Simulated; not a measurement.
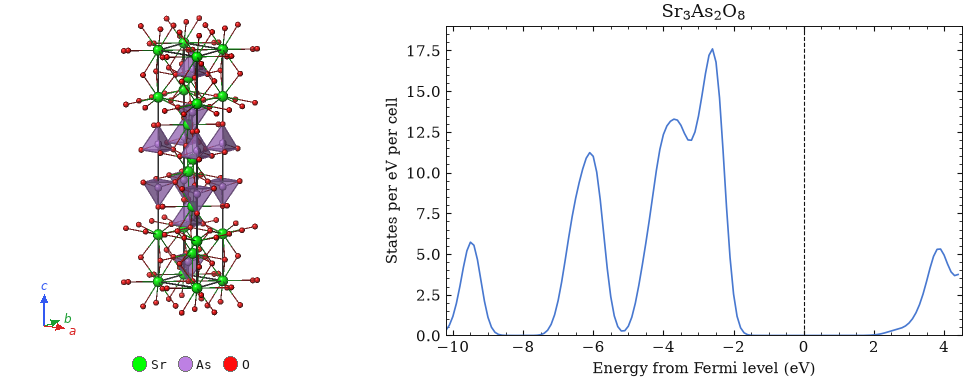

Density of states, beside the structure. Energies are counted from the Fermi level. The DOS curve is built from the levels of the k mesh with Gaussians 0.55 eV wide, which also blur the band edges; ripples of that width can come from the mesh.

Structure: Sr₃As₂O₈, space group R-3m, 13 atoms in the primitive cell, relaxed with r2SCAN; a = 5.588 Å, c = 20.064 Å (hexagonal axes).

PBE, built-in PAW set, no spin polarisation, no spin-orbit coupling, 6×6×6 k mesh, 420 eV cutoff, Fermi-Dirac smearing of 0.02 eV.

Is there a gap at the Fermi level, and how wide?

There is a gap; over the k points computed it is 4.30 eV (indirect; the smallest direct gap on the k mesh is 4.39 eV).

Where is the tallest peak of the filled states in the window?

Within the window shown, the tallest peak of the filled states lies 0.4 eV under the valence-band top, at about 18 states per eV and cell.

Spin-orbit coupling is left out, which matters for As. LDA, GGA and most meta-GGA functionals understate gaps. The cell is at 5 GPa in this functional. The cell comes from a database of computed structures, and whether it is the stable form of this composition wasn't checked.

The PBE band structure behind this (13 atoms in its input) needed 68 s on one NVIDIA H100 GPU, with one thread of AMD EPYC 7R13 (Zen 3). The host was shared with other jobs. The program was a development build.
